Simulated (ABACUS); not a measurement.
Band-structure run, with input and output: HgS

System: HgS (Fm-3m, 2 atoms in the cell).
Method: Kohn-Sham DFT of a periodic cell, LDA, SG15 ONCV 1.2 PBE, no spin polarisation (ABACUS 3.10.1).

The structure derives from a Materials Project entry. It belongs to a series of runs on one base structure; here: bands on the converged density.

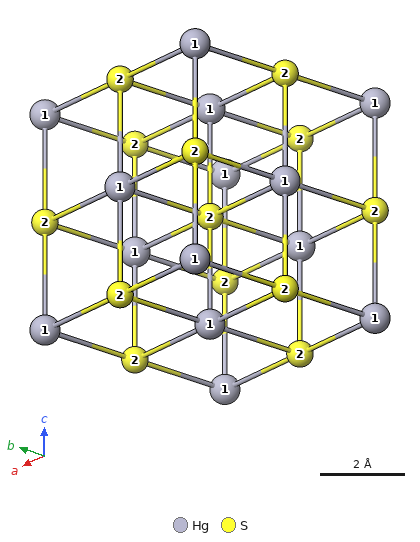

Figure 1. The input geometry (ball-and-stick view of the cell 4 times as large as that of the calculation, set on its symmetry axes, seen at an oblique angle; atoms are numbered from 1 in the order of the input). An atom can appear more than once, as a periodic image. Near neighbours in the periodic cell (some may lie outside the picture): Hg has 6 S at 2.79 Å; S has 6 Hg at 2.79 Å.

## Input
```
INPUT_PARAMETERS
suffix              HgS
calculation         nscf
basis_type          pw
pseudo_dir          ./
symmetry            -1
dft_functional      pz
ecutwfc             66.0
pseudo_rcut         7
nspin               1
nbands              23
ks_solver           dav
smearing_method     fd
smearing_sigma      0.00367493
scf_thr             1e-08
scf_nmax            100
mixing_type         broyden
mixing_beta         0.7
init_chg            file
pw_diag_thr         1e-07
out_band            1
kpar                4
```

## File STRU
```
ATOMIC_SPECIES
Hg 200.5920 Hg_ONCV_PBE-1.2.upf
S 32.0600 S_ONCV_PBE-1.2.upf

LATTICE_CONSTANT
1.8897261246

LATTICE_VECTORS
0.0000000000 2.7907650000 2.7907650000
2.7907650000 0.0000000000 2.7907650000
2.7907650000 2.7907650000 0.0000000000

ATOMIC_POSITIONS
Direct

Hg
0.0
1
0.0000000000 0.0000000000 0.0000000000 1 1 1

S
0.0
1
0.5000000000 0.5000000000 0.5000000000 1 1 1
```

## File KPT
```
K_POINTS
12
Line
0.00000000 0.00000000 0.00000000 10 // G
0.50000000 0.00000000 0.50000000 10 // X
0.50000000 0.25000000 0.75000000 10 // W
0.37500000 0.37500000 0.75000000 10 // K
0.00000000 0.00000000 0.00000000 10 // G
0.50000000 0.50000000 0.50000000 10 // L
0.62500000 0.25000000 0.62500000 10 // U
0.50000000 0.25000000 0.75000000 10 // W
0.50000000 0.50000000 0.50000000 10 // L
0.37500000 0.37500000 0.75000000 1 // K
0.62500000 0.25000000 0.62500000 10 // U
0.50000000 0.00000000 0.50000000 1 // X
```

Command:
```bash
OMP_NUM_THREADS=1 mpirun -np 4 abacus > log
```

## Log
```
ABACUS v3.10.1

               Atomic-orbital Based Ab-initio Computation at UStc

 ------------------------------------------------------------------------------------

 READING GENERAL INFORMATION
                           global_out_dir = OUT.HgS/
                           global_in_card = INPUT
                               pseudo_dir = ./
                              orbital_dir =
                                    DSIZE = 4
                                    GSIZE = 1

 READING UNITCELL INFORMATION
                                    ntype = 2
                  lattice constant (Bohr) = 1.88973
              lattice constant (Angstrom) = 1

 READING ATOM TYPE 1
                               atom label = Hg
                      L=0, number of zeta = 1
                      L=1, number of zeta = 1
                      L=2, number of zeta = 1
             number of atom for this type = 1

 READING ATOM TYPE 2
                               atom label = S
                      L=0, number of zeta = 1
                      L=1, number of zeta = 1
                      L=2, number of zeta = 1
             number of atom for this type = 1

                        TOTAL ATOM NUMBER = 2
DIRECT COORDINATES
    atom                   x                   y                   z     mag                  vx                  vy                  vz
taud_Hg1            0.0000000000        0.0000000000        0.0000000000  0.0000        0.0000000000        0.0000000000        0.0000000000
taud_S1            0.5000000000        0.5000000000        0.5000000000  0.0000        0.0000000000        0.0000000000        0.0000000000

                          Volume (Bohr^3) = 293.357
                             Volume (A^3) = 43.471

 Lattice vectors: (Cartesian coordinate: in unit of a_0)
                   +0            +2.79076            +2.79076
             +2.79076                  +0            +2.79076
             +2.79076            +2.79076                  +0
 Reciprocal vectors: (Cartesian coordinate: in unit of 2 pi/a_0)
            -0.179162           +0.179162           +0.179162
            +0.179162           -0.179162           +0.179162
            +0.179162           +0.179162           -0.179162
 The esolver type has been set to : ksdft_pw

                PAO radial cut off (Bohr) = 7

 Read in pseudopotential file is Hg_ONCV_PBE-1.2.upf
                     pseudopotential type = NC
          exchange-correlation functional = PBE
                 nonlocal core correction = 0
                        valence electrons = 20
                                     lmax = 3
                           number of zeta = 0
                     number of projectors = 8
                           L of projector = 0
                           L of projector = 0
                           L of projector = 1
                           L of projector = 1
                           L of projector = 2
                           L of projector = 2
                           L of projector = 3
                           L of projector = 3
 XC functional updated to : pz
          exchange-correlation functional = PZ
                PAO radial cut off (Bohr) = 7

 Read in pseudopotential file is S_ONCV_PBE-1.2.upf
                     pseudopotential type = NC
          exchange-correlation functional = PBE
                 nonlocal core correction = 0
                        valence electrons = 6
                                     lmax = 1
                           number of zeta = 0
                     number of projectors = 4
                           L of projector = 0
                           L of projector = 0
                           L of projector = 1
                           L of projector = 1
 XC functional updated to : pz
          exchange-correlation functional = PZ
     initial pseudo atomic orbital number = 0

 SETUP THE ELECTRONS NUMBER
            electron number of element Hg = 20
      total electron number of element Hg = 20
             electron number of element S = 6
       total electron number of element S = 6
            AUTOSET number of electrons:  = 26
                           occupied bands = 13
                                   NBANDS = 23
                                   NLOCAL = 18

%%%%%%%%%%%%%%%%%%%%%%%%%%%%%%%%%%%%%%%%%%%%%%%%%%%%%%%%%%%%%%%%%%%%%%%%%%%%%%%%%%%%%%%%%%%%%%%%%%%%%%%%%%
 Warning: the number of valence electrons in pseudopotential > 12 for Hg: [Xe] 4f14 5d10 6s2
 Pseudopotentials with additional electrons can yield (more) accurate outcomes, but may be less efficient.
 If you're confident that your chosen pseudopotential is appropriate, you can safely ignore this warning.
%%%%%%%%%%%%%%%%%%%%%%%%%%%%%%%%%%%%%%%%%%%%%%%%%%%%%%%%%%%%%%%%%%%%%%%%%%%%%%%%%%%%%%%%%%%%%%%%%%%%%%%%%%

 SETUP THE PLANE WAVE BASIS
 energy cutoff for charge/potential (unit:Ry) = 264
            fft grid for charge/potential = [ 40, 40, 40 ]
                        fft grid division = [ 1, 1, 1 ]
        big fft grid for charge/potential = [ 40, 40, 40 ]
                                     nbxx = 64000
                                     nrxx = 64000

 SETUP PLANE WAVES FOR CHARGE/POTENTIAL
                    number of plane waves = 21187
                         number of sticks = 1015

 PARALLEL PW FOR CHARGE/POTENTIAL
     PROC   COLUMNS(POT)             PW
        1           1015          21187
 --------------- sum -------------------
        1           1015          21187
                            number of |g| = 250
                                  max |g| = 23.7534
                                  min |g| = 0

----------- Double Check Mixing Parameters Begin ------------
mixing_type: broyden
mixing_beta: 0.7
mixing_gg0: 1
mixing_gg0_min: 0.1
mixing_ndim: 8
----------- Double Check Mixing Parameters End ------------

 SETUP K-POINTS
                                    nspin = 1
                                   nkstot = 102
K-POINTS DIRECT COORDINATES
 KPOINTS    DIRECT_X    DIRECT_Y    DIRECT_Z  WEIGHT
       1  0.00000000  0.00000000  0.00000000  1.0000
       2  0.05000000  0.00000000  0.05000000  1.0000
       3  0.10000000  0.00000000  0.10000000  1.0000
       4  0.15000000  0.00000000  0.15000000  1.0000
       5  0.20000000  0.00000000  0.20000000  1.0000
       6  0.25000000  0.00000000  0.25000000  1.0000
       7  0.30000000  0.00000000  0.30000000  1.0000
       8  0.35000000  0.00000000  0.35000000  1.0000
       9  0.40000000  0.00000000  0.40000000  1.0000
      10  0.45000000  0.00000000  0.45000000  1.0000
      11  0.50000000  0.00000000  0.50000000  1.0000
      12  0.50000000  0.02500000  0.52500000  1.0000
      13  0.50000000  0.05000000  0.55000000  1.0000
      14  0.50000000  0.07500000  0.57500000  1.0000
      15  0.50000000  0.10000000  0.60000000  1.0000
      16  0.50000000  0.12500000  0.62500000  1.0000
      17  0.50000000  0.15000000  0.65000000  1.0000
      18  0.50000000  0.17500000  0.67500000  1.0000
      19  0.50000000  0.20000000  0.70000000  1.0000
      20  0.50000000  0.22500000  0.72500000  1.0000
      21  0.50000000  0.25000000  0.75000000  1.0000
      22  0.48750000  0.26250000  0.75000000  1.0000
      23  0.47500000  0.27500000  0.75000000  1.0000
      24  0.46250000  0.28750000  0.75000000  1.0000
      25  0.45000000  0.30000000  0.75000000  1.0000
      26  0.43750000  0.31250000  0.75000000  1.0000
      27  0.42500000  0.32500000  0.75000000  1.0000
      28  0.41250000  0.33750000  0.75000000  1.0000
      29  0.40000000  0.35000000  0.75000000  1.0000
      30  0.38750000  0.36250000  0.75000000  1.0000
[... 72 further k points ...]

           k-point number in this process = 26
       minimum distributed K point number = 25

[... K-POINTS CARTESIAN COORDINATES: 26 rows ...]

[... K-POINTS DIRECT COORDINATES: 26 rows ...]

 SETUP PLANE WAVES FOR WAVE FUNCTIONS
     energy cutoff for wavefunc (unit:Ry) = 66
              fft grid for wave functions = [ 40, 40, 40 ]
                    number of plane waves = 3383
                         number of sticks = 301

 PARALLEL PW FOR WAVE FUNCTIONS
     PROC   COLUMNS(POT)             PW
        1            301           3383
 --------------- sum -------------------
        1            301           3383

 SETUP NONLOCAL PSEUDOPOTENTIALS IN PLANE WAVE BASIS
 Hg non-local projectors:
 projector 1 L=0
 projector 2 L=0
 projector 3 L=1
 projector 4 L=1
 projector 5 L=2
 projector 6 L=2
 projector 7 L=3
 projector 8 L=3
 S non-local projectors:
 projector 1 L=0
 projector 2 L=0
 projector 3 L=1
 projector 4 L=1
      TOTAL NUMBER OF NONLOCAL PROJECTORS = 40

 Init Non-Local PseudoPotential table :
 Init Non-Local-Pseudopotential done.

                                     npwx = 2693

 -------------------------------------------
 NONSELF-CONSISTENT
 -------------------------------------------
                                 init_chg = file
 try to read charge from file
 Read in the charge density: OUT.HgS//HgS-CHARGE-DENSITY.restart

 PW ALGORITHM --------------- ION=   1  ELEC=   1--------------------------------
 k(1/102) Iter steps (avg)=15 threshold=1e-07
 k(2/102) Iter steps (avg)=15 threshold=1e-07
 k(3/102) Iter steps (avg)=15 threshold=1e-07
 k(4/102) Iter steps (avg)=14 threshold=1e-07
 k(5/102) Iter steps (avg)=14 threshold=1e-07
 k(6/102) Iter steps (avg)=15 threshold=1e-07
 k(7/102) Iter steps (avg)=14 threshold=1e-07
 k(8/102) Iter steps (avg)=19 threshold=1e-07
 k(9/102) Iter steps (avg)=20 threshold=1e-07
 k(10/102) Iter steps (avg)=20 threshold=1e-07
 k(11/102) Iter steps (avg)=20 threshold=1e-07
 k(12/102) Iter steps (avg)=19 threshold=1e-07
 k(13/102) Iter steps (avg)=23 threshold=1e-07
 k(14/102) Iter steps (avg)=24 threshold=1e-07
 k(15/102) Iter steps (avg)=21 threshold=1e-07
 k(16/102) Iter steps (avg)=22 threshold=1e-07
 k(17/102) Iter steps (avg)=21 threshold=1e-07
 k(18/102) Iter steps (avg)=22 threshold=1e-07
 k(19/102) Iter steps (avg)=25 threshold=1e-07
 k(20/102) Iter steps (avg)=22 threshold=1e-07
 k(21/102) Iter steps (avg)=19 threshold=1e-07
 k(22/102) Iter steps (avg)=22 threshold=1e-07
 k(23/102) Iter steps (avg)=21 threshold=1e-07
 k(24/102) Iter steps (avg)=20 threshold=1e-07
 k(25/102) Iter steps (avg)=21 threshold=1e-07
 k(26/102) Iter steps (avg)=22 threshold=1e-07
[... levels at 26 k points of this process ...]

 Density error is 0.00000000000
                          Error Threshold = 1.00000000000e-07
----------------------------------------------------------
     Energy           Rydberg                 eV
----------------------------------------------------------
 E_KohnSham     -330.4276634343      -4495.6989995331
 E_KS(sigma->0) -330.4273502834      -4495.6947388958
 E_Harris       -330.4276634343      -4495.6989995331
 E_band         -32.5785508914       -443.2539247062
 E_one_elec     -177.9696320340      -2421.4010666258
 E_Hartree      93.3606559459        1270.2368898813
 E_xc           -31.4997635681       -428.5762701786
 E_Ewald        -214.3182974762      -2915.9500313356
 E_entropy(-TS) -0.0006263019        -0.0085212745
 E_descf        0.0000000000         0.0000000000
 E_exx          0.0000000000         0.0000000000
 E_Fermi        0.7323186522         9.9637064217
----------------------------------------------------------

 charge density convergence is achieved
 final etot is -4495.6989995 eV
 EFERMI = 9.9637064217 eV

 STATE ENERGY(eV) AND OCCUPATIONS    NSPIN == 1
 1/26 kpoint (Cartesian) = 0.0000 0.0000 0.0000 (2685 pws)
       1       -104.274      0.0196078
       2       -52.4424      0.0196078
       3       -52.4424      0.0196078
       4       -52.4424      0.0196078
       5       -3.11776      0.0196078
       6        3.96450      0.0196078
       7        3.96450      0.0196078
       8        3.96906      0.0196078
       9        3.96906      0.0196078
      10        3.96906      0.0196078
      11        8.82390      0.0196078
      12        8.82390      0.0196078
      13        8.82390      0.0196078
      14        8.97398      0.0196078
      15        19.5953    4.29954e-86
      16        19.5953    4.29954e-86
      17        19.5953    4.29953e-86
      18        20.5415        0.00000
      19        20.7383        0.00000
      20        20.7383        0.00000
      21        20.7383        0.00000
      22        22.6950        0.00000
      23        22.6950        0.00000

 2/26 kpoint (Cartesian) = 0.0000 0.017916 0.0000 (2689 pws)
       1       -104.274      0.0196078
       2       -52.4424      0.0196078
       3       -52.4424      0.0196078
       4       -52.4424      0.0196078
       5       -3.08841      0.0196078
       6        3.92341      0.0196078
       7        3.96242      0.0196078
       8        3.96876      0.0196078
       9        3.97461      0.0196078
      10        3.97461      0.0196078
      11        8.18323      0.0196078
      12        8.80685      0.0196078
      13        8.80685      0.0196078
      14        9.74734      0.0193524
      15        19.2264    6.87877e-83
      16        19.3444    6.49527e-84
      17        19.3444    6.49527e-84
      18        19.7928    8.28343e-88
      19        21.0075        0.00000
      20        21.1045        0.00000
      21        21.1045        0.00000
      22        22.7171        0.00000
      23        23.3462        0.00000

 3/26 kpoint (Cartesian) = 0.0000 0.035832 0.0000 (2693 pws)
       1       -104.274      0.0196078
       2       -52.4425      0.0196078
       3       -52.4424      0.0196078
       4       -52.4424      0.0196078
       5       -3.00365      0.0196078
       6        3.80947      0.0196078
       7        3.94320      0.0196078
       8        3.98111      0.0196078
       9        3.99183      0.0196078
      10        3.99183      0.0196078
      11        7.63422      0.0196078
      12        8.75321      0.0196078
      13        8.75321      0.0196078
      14        10.6656    1.56875e-08
      15        18.2844    1.04595e-74
      16        18.6784    3.95654e-78
      17        18.9713    1.13166e-80
      18        18.9713    1.13166e-80
      19        21.8197        0.00000
      20        21.8197        0.00000
      21        21.8456        0.00000
      22        22.7841        0.00000
      23        23.9359        0.00000

 4/26 kpoint (Cartesian) = 0.0000 0.053749 0.0000 (2673 pws)
       1       -104.274      0.0196078
       2       -52.4427      0.0196078
       3       -52.4425      0.0196078
       4       -52.4425      0.0196078
       5       -2.87341      0.0196078
       6        3.65371      0.0196078
       7        3.91336      0.0196078
       8        4.00043      0.0196078
       9        4.02216      0.0196078
      10        4.02216      0.0196078
      11        7.24614      0.0196078
      12        8.65758      0.0196078
      13        8.65758      0.0196078
      14        11.5425    3.79650e-16
      15        16.8769    1.75921e-62
      16        18.1806    8.35160e-74
      17        18.7144    1.92867e-78
      18        18.7144    1.92867e-78
      19        22.6292        0.00000
      20        22.6292        0.00000
      21        22.8231        0.00000
      22        22.8978        0.00000
      23        24.2333        0.00000

 5/26 kpoint (Cartesian) = 0.0000 0.071665 0.0000 (2666 pws)
       1       -104.274      0.0196078
       2       -52.4429      0.0196078
       3       -52.4426      0.0196078
       4       -52.4426      0.0196078
       5       -2.71432      0.0196078
       6        3.50889      0.0196078
       7        3.87593      0.0196078
       8        4.02487      0.0196078
       9        4.06699      0.0196078
      10        4.06699      0.0196078
      11        6.99333      0.0196078
      12        8.51688      0.0196078
      13        8.51688      0.0196078
      14        12.0708    9.77543e-21
      15        15.9355    2.64130e-54
      16        17.7564    4.03264e-70
      17        18.6275    1.09467e-77
      18        18.6275    1.09467e-77
      19        23.0600        0.00000
      20        23.4387        0.00000
      21        23.4387        0.00000
      22        23.9100        0.00000
      23        24.4755        0.00000

 6/26 kpoint (Cartesian) = 0.0000 0.089581 0.0000 (2650 pws)
       1       -104.274      0.0196078
       2       -52.4432      0.0196078
       3       -52.4427      0.0196078
       4       -52.4427      0.0196078
       5       -2.54836      0.0196078
       6        3.43759      0.0196078
       7        3.83466      0.0196078
       8        4.05211      0.0196078
       9        4.12642      0.0196078
      10        4.12642      0.0196078
      11        6.83313      0.0196078
      12        8.33576      0.0196078
      13        8.33576      0.0196078
      14        11.7699    4.01878e-18
      15        15.9335    2.74816e-54
      16        17.4075    4.33092e-67
      17        18.7207    1.69941e-78
      18        18.7207    1.69941e-78
      19        23.2729        0.00000
      20        24.1542        0.00000
      21        24.1542        0.00000
      22        24.7673        0.00000
      23        25.0968        0.00000

[... levels at 20 further k points ...]

 --------------------------------------------
 !FINAL_ETOT_IS -4495.698999533066 eV
 --------------------------------------------

 Output bands in file: OUT.HgS/BANDS_1.dat
```

## Standard output
```
ABACUS v3.10.1

               Atomic-orbital Based Ab-initio Computation at UStc

 dft_functional readin is: pz
 dft_functional in pseudopot file is: PBE
 Please make sure this is what you need
 dft_functional readin is: pz
 dft_functional in pseudopot file is: PBE
 Please make sure this is what you need

%%%%%%%%%%%%%%%%%%%%%%%%%%%%%%%%%%%%%%%%%%%%%%%%%%%%%%%%%%%%%%%%%%%%%%%%%%%%%%%%%%%%%%%%%%%%%%%%%%%%%%%%%
 Warning: the number of valence electrons in pseudopotential > 12 for Hg: [Xe] 4f14 5d10 6s2
 Pseudopotentials with additional electrons can yield (more) accurate outcomes, but may be less efficient.
 If you're confident that your chosen pseudopotential is appropriate, you can safely ignore this warning.
%%%%%%%%%%%%%%%%%%%%%%%%%%%%%%%%%%%%%%%%%%%%%%%%%%%%%%%%%%%%%%%%%%%%%%%%%%%%%%%%%%%%%%%%%%%%%%%%%%%%%%%%%

 UNIFORM GRID DIM        : 40 * 40 * 40
 UNIFORM GRID DIM(BIG)   : 40 * 40 * 40
 ---------------------------------------------------------
 ---------------------------------------------------------
 SPIN    KPOINTS         PROCESSORS  THREADS
 1       102             4           4
 ---------------------------------------------------------
 Use plane wave basis
 ---------------------------------------------------------
 ELEMENT NATOM       XC
 Hg      1
 S       1
 ---------------------------------------------------------
 Initial plane wave basis and FFT box
 ---------------------------------------------------------
 -------------------------------------------
 NONSELF-CONSISTENT :
 -------------------------------------------
 START CHARGE      : file
 ITER       ETOT/eV          EDIFF/eV         DRHO     TIME/s
 DA1     -4.49569900e+03   0.00000000e+00   0.0000e+00  12.97
```

## Key numbers

```json
{"quantity": "outcome", "value": "converged"}
{"quantity": "space group (tolerance 0.01 Å)", "value": "Fm-3m (225)"}
{"quantity": "electrons treated", "value": "26"}
{"quantity": "hardware", "value": "4 threads of Intel Xeon (Sapphire Rapids), 32 GiB of memory available, shared host"}
{"quantity": "wall time", "value": "13 s (CPU time 53 s)"}
{"quantity": "peak memory", "value": "0.4 GiB"}
```

Spin–orbit coupling is left out, which matters for Hg.
